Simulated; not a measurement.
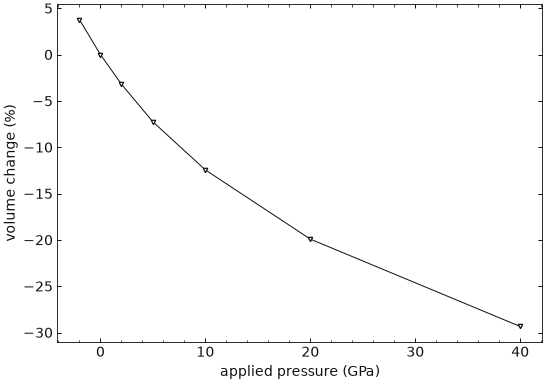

The plot gives the computed volume change against applied pressure.

Calculation: volume, enthalpy and cell of a crystal along a series of hydrostatic pressures at zero temperature, keeping its symmetry; changes are against the given cell; the k mesh follows the cell and the gap; plane waves with PAW datasets, Γ-centred k mesh; energies extrapolated to zero smearing. Level: PBE, no spin polarisation.

For which of these solids was it computed?
A. ZrH₂, Fm-3m (No. 225), 9.3 Å³/atom
B. SrTl, Pm-3m (No. 221), 34.8 Å³/atom
C. CaC₂, Immm (No. 71), 16.5 Å³/atom

Answer. C, CaC₂: volume change from −29.35 % to 3.77 %. The others give: ZrH₂, volume change from −29.08 % to 0.75 %; SrTl, volume change from −38.95 % to 10.68 %.

For ZrH₂, limits of the calculation: far from the equilibrium volume.

Time and hardware: 22 timed runs behind this (inputs of 2 to 3 atoms) took 4.5 to 37 s of wall time each (median 21 s), on one thread of Intel Xeon at 2.5 GHz (Skylake/Cascade Lake), where recorded. Some hosts were shared, so the times are rough. The program was a development build.
